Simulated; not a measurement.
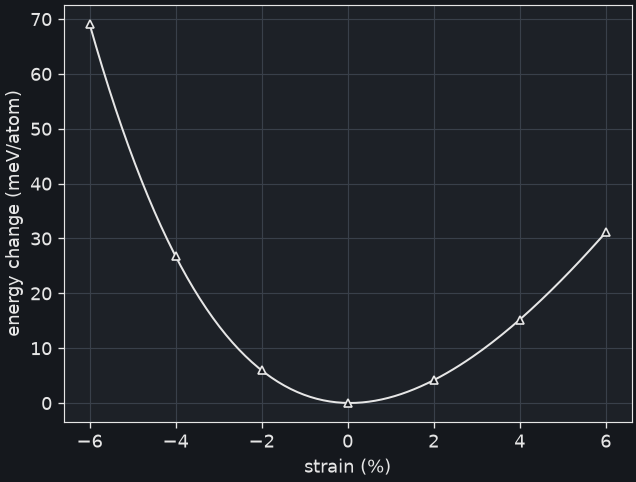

The picture above shows the energy change against strain.

How it was computed, with an electronic-structure code: energy, stress and cell of a relaxed crystal along a series of strains, atoms and what the cell freedom names relaxed within the symmetry; stress is positive in compression; plane waves with PAW datasets, Γ-centred k mesh; energies extrapolated to zero smearing. Level: PBEsol, no spin polarisation.

For which of these solids was it computed?
A. CuI, P4/nmm (No. 129), 25.9 Å³/atom, strain kind isotropic
B. AlGaN₂, P3m1 (No. 156), 10.9 Å³/atom, strain kind clamped c
C. Cd₂SeS, P3m1 (No. 156), 26.4 Å³/atom, strain kind biaxial ab

A, CuI: energy change from 0.00 meV/atom to 69.12 meV/atom. The others give: AlGaN₂, energy change from 0.00 meV/atom to 47.29 meV/atom; Cd₂SeS, energy change from 0.00 meV/atom to 13.70 meV/atom.

For Cd₂SeS, limits of the calculation: a crossing between the sampled k points may be missed; coarse k mesh.

Cost: 21 timed runs behind this (inputs of 4 atoms) took 6 to 52 s of wall time each (median 37 s), on one thread of Arm Neoverse V2 or Intel Xeon 6975P-C (Granite Rapids). The hosts were shared with other jobs. The program was a development build.
